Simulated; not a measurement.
# GaPt: what the electrons do

Space group P2_13; the calculation finds a residual pressure of about 5 GPa at this fixed cell. The cell comes from a database of computed structures, not from a measurement.

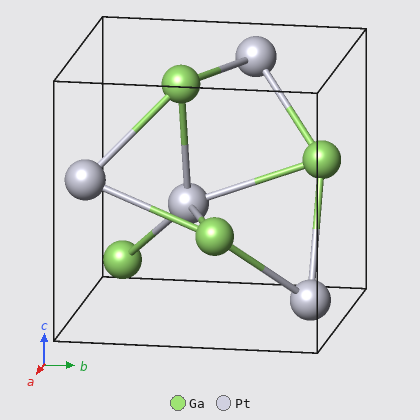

The conventional cell.

Input file:

```
crystal:
  lattice:
    - [4.92186618, 0.0, 0.0]
    - [0.0, 4.92186618, 0.0]
    - [0.0, 0.0, 4.92186618]
  atoms:
    - { symbol: Ga, position: [0.0929779, 0.0929779, 0.0929779] }
    - { symbol: Ga, position: [0.4070221, 0.9070221, 0.5929779] }
    - { symbol: Ga, position: [0.9070221, 0.5929779, 0.4070221] }
    - { symbol: Ga, position: [0.5929779, 0.4070221, 0.9070221] }
    - { symbol: Pt, position: [0.39943358, 0.39943358, 0.39943358] }
    - { symbol: Pt, position: [0.10056642, 0.60056642, 0.89943358] }
    - { symbol: Pt, position: [0.60056642, 0.89943358, 0.10056642] }
    - { symbol: Pt, position: [0.89943358, 0.10056642, 0.60056642] }
basis:
  ecutwfc: 420
  fft_grid_basis: typed
kpoints:
  mp_grid: { grid: [8, 8, 8] }
hamiltonian:
  xc: pbe
  pseudopotentials: { kind: paw }
scf:
  occupations: { method: gaussian, width: 0.05 }
output:
  forces: true
  stress: true
  eigenvalues: true
  bader: true
  write_density: true
  volumetric_format: npy
  elf: true
```

Launched as:

```sh
dft run input.yaml --threads 2 --pin off --max-ram 4096MiB --backend cpu --events-out ev --progress --plain --runs-dir out
```

The picture shows the conventional cell (a = 4.92 Å, b = 4.92 Å, c = 4.92 Å, α = 90.00°, β = 90.00°, γ = 90.00°).

These are results of an electronic-structure code, DFT PBE, scalar-relativistic, plane waves, PAW, not measurements.

Core electrons are frozen (PAW), so the maps are meaningful between the atoms, not at the nuclei.

Part 1: Bonding charge

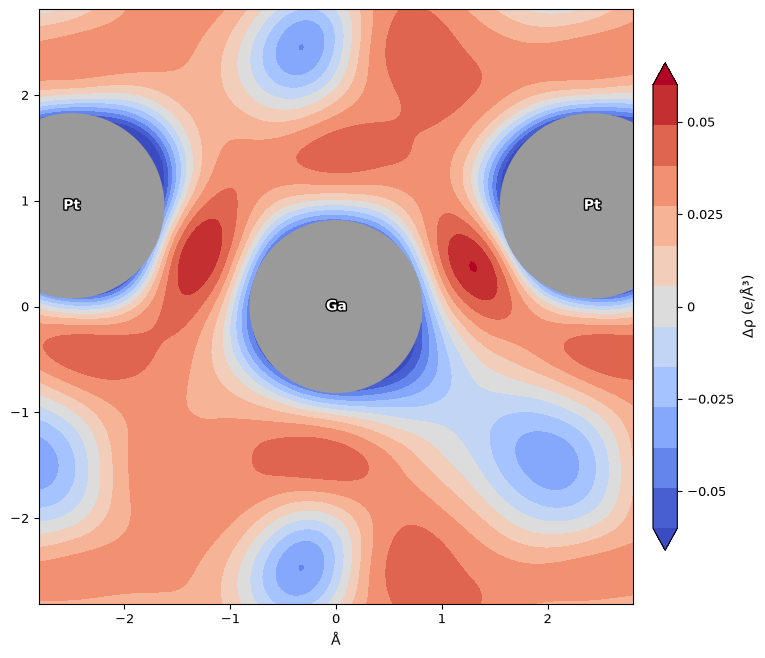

Deformation density (self-consistent density less superposed neutral spherical atoms): a map on the (100) plane of the conventional cell, with grey discs over the atomic cores. Cores are masked to 0.8 Å (Ga) and 0.9 Å (Pt).

Where does charge go when the atoms form this crystal?

Ga–Pt (2.60 Å): Δρ is +0.06 e/Å³ at the midpoint.
Pt–Pt (3.03 Å): Δρ is +0.03 e/Å³ at the midpoint (this contact isn't in the plane drawn).
Ga–Ga (3.05 Å): Δρ is +0.005 e/Å³ at the midpoint (this contact isn't in the plane drawn).
Over the whole cell, outside the masked cores, the largest gain, 0.06 e/Å³, lies 1.3 Å from a gallium nucleus and 1.3 Å from a platinum one, and the largest loss lies at the edge of the masked core of Pt.
In all about 0.26 e an atom is rearranged against the free atoms.
Bader charges: Ga +0.77 and Pt −0.77 e. Among metals such charges hang on how the charge between the atoms is shared out.

Part 2: One group of states

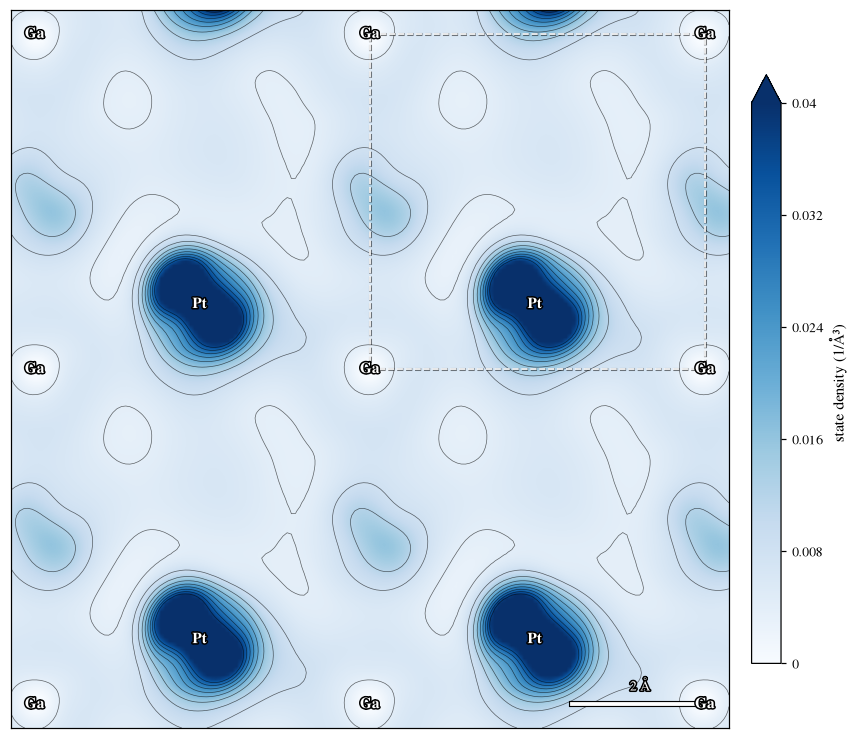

Density of the Kohn–Sham states from −0.25 to +0.25 eV about the Fermi level (the states at the Fermi level), scaled to one electron a cell: a map on the (100) plane of the conventional cell.

What is the character of these states?

Löwdin projections on the PAW files' atomic orbitals give Pt 5d (45 %), Ga 4p (40 %) and Ga 4s (10 %).
In space (atomic cells sized by Bader volumes) the density divides as Pt about 75 % and Ga about 25 %. The two measures disagree here: the projection uses a minimal set of atomic orbitals, while the spatial cells share out diffuse density by volume.

Part 3: Moving an atom

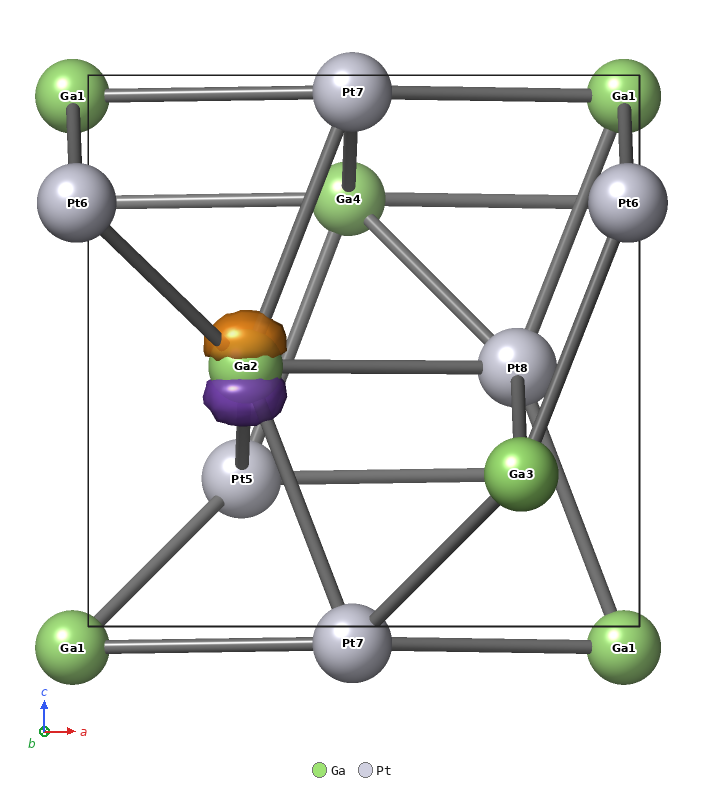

GaPt: one atom of the 8-atom cell (and its periodic copies) was moved a little. Density after less density before, orange at +1.5 and purple at −1.5 e/Å³, seen along the b axis; cell a = 4.92 Å, b = 4.92 Å, c = 4.92 Å, α = 90.00°, β = 90.00°, γ = 90.00°. The lobes lie largely inside the PAW sphere, where the density is a smoothed one.

Find the displaced atom and its direction.

Ga2 moved towards the orange lobe, upwards in the picture. In the run the shift was 0.05 Å along [0 0 1] in the axes of the cell drawn.

What restoring force does the calculation give for this move?

The force on it changes by 0.38 eV/Å along the move, against it: a stiffness of about 7.6 eV/Å² for this sublattice shift.

Part 4: Change of volume

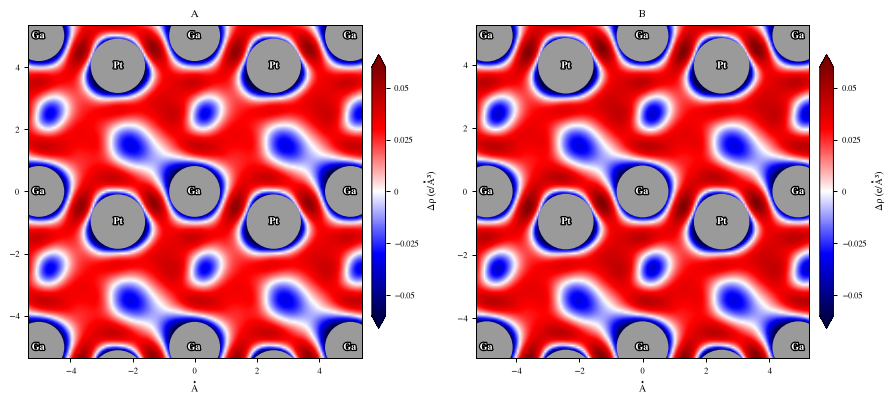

GaPt: deformation density on the (100) plane of the conventional cell at two volumes, with the same fractional coordinates and one colour scale. Grey discs cover the cores. Panel A has 106 % of the volume of panel B.

What changes between the database cell and the scaled one?

From B to A, Ga–Pt goes from 2.60 to 2.66 Å, and Δρ at its midpoint from +0.06 to +0.05 e/Å³.
- The pressure is 5.4 GPa in B and −4.7 GPa in A.
- The rearranged charge is 0.26 e an atom in B and 0.25 e in A.

Part 5: Putting it together

The two pressures give a mean stiffness −ΔP/Δln V of about 173 GPa over this range, with the atoms held at their fractional positions.

Timing: 4 timed runs behind this (inputs of 8 atoms) took 54 s to 4.6 min of wall time each, on 2 threads of Arm Neoverse N1. The hosts were shared with other jobs. The program was a development build.
